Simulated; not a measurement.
# Single-point calculation of Ti

- system: Ti (Im-3m, 1 atom in the cell)
- method: DFT PBEsol, scalar-relativistic, plane waves, PAW, no spin polarisation

The structure derives from an entry of the Crystallography Open Database. Figures and captions count atoms from 1; the log counts them from 0 in places.

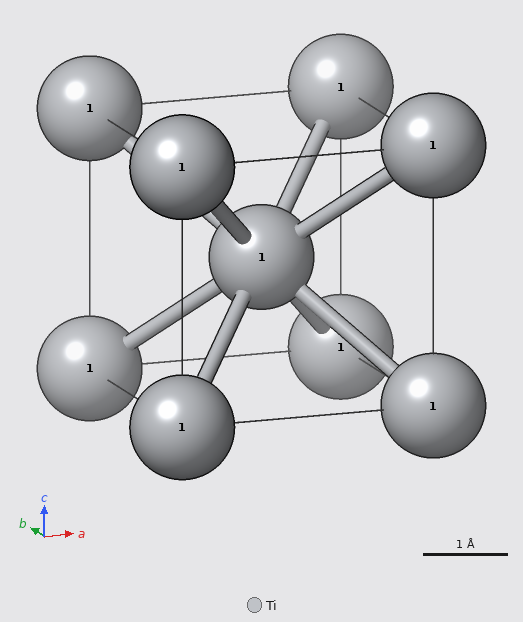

Figure 1. The structure (ball-and-stick view of the cell 2 times as large as that of the calculation, set on its symmetry axes, seen slightly off an axis; atoms are numbered from 1 in the order of the input). An atom can appear more than once, as a periodic image.

The input:
```yaml
crystal:
  lattice:
    - [-1.605116063, 1.605116063, 1.605116063]
    - [1.605116063, -1.605116063, 1.605116063]
    - [1.605116063, 1.605116063, -1.605116063]
  atoms:
    - { symbol: Ti, position: [0.0, 0.0, 0.0] }
basis:
  ecutwfc: 420
kpoints:
  mp_grid: { grid: [26, 26, 26] }
hamiltonian:
  xc: pbesol
scf:
  occupations: { method: gaussian, width: 0.15 }
output:
  forces: true
  stress: true
  eigenvalues: true
  write_density: true
  write_potential: true
  elf: true
  volumetric_format: npy
```

Command:
```bash
dft run input.yaml --threads 2 --pin off --max-ram 5120MiB --backend cpu --events-out ev --progress --plain --runs-dir out
```

What the program printed:
```
Engine: dft, x86_64-unknown-linux-gnu
Pseudopotentials: kind: paw
Pseudopotential: Ti, paw, valence charge 12, recommended cutoff 420 eV (normal), Ti.paw
Functional definition: PBEsol
  exchange = pbesol_x
  correlation = pbesol_c
Crystal: 1 atoms, lattice volume = 16.542 Å³
Basis set: ecut = 420 eV, 321 PW (Γ), exchange–correlation on 40×40×40 points (8 copies of the dense FFT grid, shifted against one another)
Bands: 10, of which v1, the nominal top of the filled ones, is band 6 counted from 1 (5 counted from 0)
Symmetry: 48 space group operations
Space group: Im-3m (ITA 229), of the structure as read, at distance tolerance 2.5e-5 Å
k-points: 511 of 17576
Non-local potential: Ti, projectors of the file, l = 0: 3, l = 1: 2, l = 2: 3, l = 3: 1
PAW form: soft (Blöchl's): semilocal exchange-correlation on the pseudo side does not see the compensation charge
PAW frozen core: Ti, regenerated for the run's functional, and the local potential with it (the file was generated under x = pbe(κ = 0.804, μ = 0.2195149727645171), c = pbe(β = 0.06672455060314922))
PAW one-centre angular grid: Ti, 590 points (default); XC on 64 Gauss nodes
Initial density: superposition of atomic densities (neutral atoms: chi_scale 0, normalization atom), corrected by the library's trained network
Initial wavefunctions: pseudopotential atomic-orbital guess
Functional: x = pbesol(κ = 0.804, μ = 0.12345679012345678), c = pbesol(β = 0.046)
SCF iter   1: F=—  HF=-2473.805789 eV  |F-HF|=—  |Δ(HF+E_count)|=         —  Δρ=5.26e-3  dr2=2.69e-3  ethr=1.77e-3  ⟨swp⟩=4.4  Hψ=26549  notcnv=0
preconditioner: auto → none  [metal: Δε(μ)=0.001 eV  Ē_g=4.372 eV  σ=0.150 eV  W_gap=0.00  n_scr=0 (ndim 8)  ℏωp=18.3 eV  f_vac=0.000  D(μ)=2.13/eV (n_scr^D=42)]
SCF iter   2: F=—  HF=-2473.804744 eV  |F-HF|=—  |Δ(HF+E_count)|=   1.04e-3  Δρ=1.48e-3  dr2=3.09e-4  ethr=2.24e-5  ⟨swp⟩=2.2  Hψ=12332  notcnv=0
SCF iter   3: F=—  HF=-2473.804691 eV  |F-HF|=—  |Δ(HF+E_count)|=   5.30e-5  Δρ=8.04e-4  dr2=4.47e-5  ethr=2.57e-6  ⟨swp⟩=2.2  Hψ=6738  notcnv=0  defer=2
SCF iter   4: F=—  HF=-2473.804696 eV  |F-HF|=—  |Δ(HF+E_count)|=   4.53e-6  Δρ=1.33e-4  dr2=1.26e-6  ethr=3.72e-7  ⟨swp⟩=1.0  Hψ=5083  notcnv=0  defer=2
iter 5 did not close the SCF: its close was put off for the readings that it lacked (scf_convergence_deferred on its scf_iter line)
SCF iter   5: F=-2473.804696 eV  HF=-2473.804696 eV  |F-HF|=1.69e-10  |Δ(HF+E_count)|=   1.43e-7  Δρ=9.41e-6  dr2=5.60e-9  ethr=1.05e-8  ⟨swp⟩=1.0  Hψ=5083  notcnv=0  defer=2
SCF iter   6: F=-2473.804696 eV  HF=-2473.804696 eV  |F-HF|=4.09e-12  |Δ(HF+E_count)|=  7.25e-10  Δρ=5.57e-7  dr2=1.61e-11  ethr=4.67e-11  ⟨swp⟩=3.9  Hψ=22698  notcnv=0
SCF 1 converged in 6 iterations: F = -2473.804696 eV  dr2 = 1.61e-11
  greatest PAW one-centre occupation: 0.999 electrons in one spin orbital (limit 2), on the Ti atom at site 0 (counted from 0), in its partial waves of l = 0
```

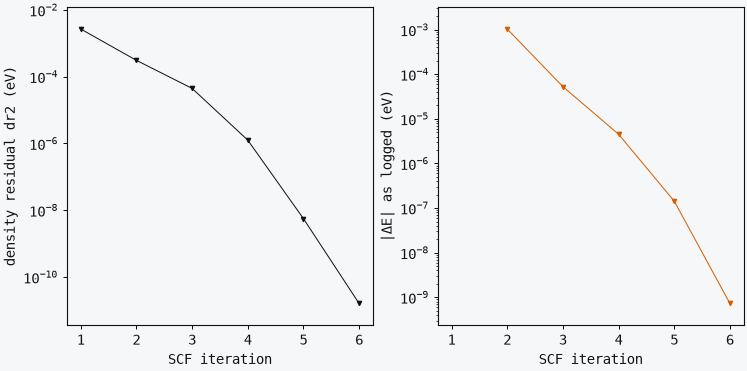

Figure 2. Convergence of the self-consistent field: density residual dr2 and size of the energy change against the SCF iteration. The residual falls at every step.

```
SCF converged after 6 iterations
Free energy (F): -2473.804696 eV
Harris-Foulkes:  -2473.804696 eV  (|F-HF|=4.09e-12)
Internal energy: -2473.780679 eV  (E = F + TS)
E sigma→0 (E₀):  -2473.792687 eV
Entropy (-TS):   -0.024017 eV (-24.017 meV/atom)
Fermi energy:    13.767387 eV
--- Per-component energies (eV) ---
  E_band       = -146.981036
  E_kinetic    = 273.661723
  E_local      = -787.013068  (includes V_loc(G=0)·N_el)
  E_nonlocal   = 9.813096
  E_hartree    = 324.760156
  E_xc         = -96.980427
  E_vxc        = -121.883161  (∫ρ·V_xc dr)
  E_paw        = -1022.837201  (= ΣΔE_a)
  E_vpaw       = -171.079998  (= ΣTr[D̂ρ^β])
  E_aug_tail   = 0.000120  (compensation charges beyond the density's cutoff)
  E_ewald      = -1175.324462
  E_core_change = 0.139384  (= ΣΔE_core)
  E_smearing   = -0.024017  (= −TS)
  E_closure    = 0.000000  (closes the sum)
  Σ components = -2473.804696   (vs F -2473.804696, Δ=0.00e0)
--- Forces (eV/Å), atoms counted from 1 ---
  atom   1  Ti    -0.00000000    -0.00000000     0.00000000
  max |Σ_I F_I| component: 8.83e-32 eV/Å
--- Stress (GPa, compression-positive) ---
        0.035732       0.000000      -0.000000
        0.000000       0.035732       0.000000
       -0.000000      -0.000000       0.035732
  P = ⅓ Tr σ = 0.0357 GPa (0.357 kbar)
--- Band table (eV; the first three rows and the last of 511) ---
  k-point 0: bands = ["-42.3871", "-18.2922", "-18.2922", "-18.2922", "7.7418", "14.8018", "14.8018", "14.8018", "16.6900", "16.6900"]
  k-point 1: bands = ["-42.3847", "-18.3045", "-18.2959", "-18.2923", "7.7952", "14.7763", "14.7955", "14.8416", "16.6587", "16.6914"]
  k-point 2: bands = ["-42.3778", "-18.3404", "-18.3068", "-18.2926", "7.9532", "14.7024", "14.7721", "14.9599", "16.5756", "16.6960"]
  k-point 510: bands = ["-42.1085", "-18.8391", "-18.8391", "-18.8391", "11.4911", "11.4911", "17.9698", "17.9698", "17.9698", "22.5114"]
```

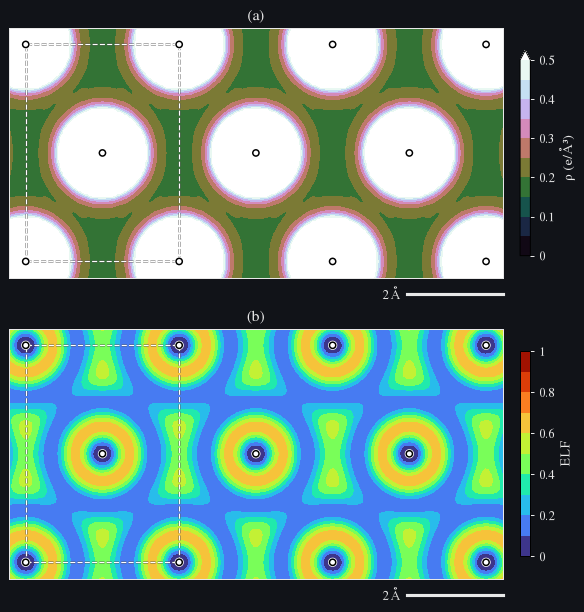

Figure 3. (a) valence charge density (pseudo); (b) electron localisation function on the (101) plane of the conventional cell. Circles mark the nuclei in the plane (Ti). Atoms in the plane: Ti. Ti–Ti (2.78 Å): the density is about 0.2 e/Å³ at the midpoint; the ELF is about 0.20 at the midpoint (no localised pair between them). Away from the nuclei the density in this plane falls to 0.19 e/Å³ at its lowest. The strong features right at Ti lie inside the PAW spheres (semicore, d or f shells) and say nothing about bonding. The plotted fields are those of the smooth pseudo-waves, so they aren't physical inside the PAW spheres.

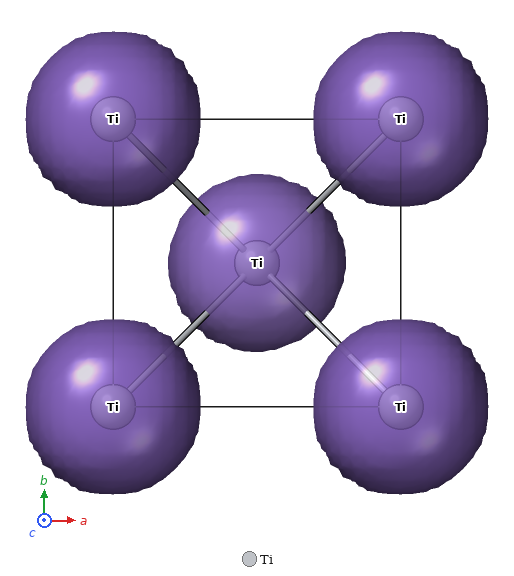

Figure 4. Isosurface of the valence charge density (pseudo) at 0.4 e/Å³ (purple), seen along the c axis. Sticks mark near contacts. The outline is the cell set on symmetry axes. At this value the density breaks into separate islands; it holds about 75 % of the electrons treated as valence (semicore included). It is pinched off along the Ti–Ti (2.78 Å) contacts. On the grid the lowest density along these lines, outside the cores, is 0.2 e/Å³ (Ti–Ti, 2.78 Å).

Results in brief:

- outcome: converged
- space group (tolerance 0.01 Å): Im-3m (229)
- electrons treated: 12
- free energy: −2473.8047 eV
- Fermi energy: 13.767 eV
- gap on the k-point mesh: none (metallic)
- pressure: 0.04 GPa
- largest force (length of the vector): under 0.001 eV/Å
- hardware: 2 threads of Oxide Virtual Turin-like (Zen 5), 32 GiB of memory available, shared host
- wall time: 2.8 s (CPU time 5.1 s)
- peak memory: 0.41 GiB
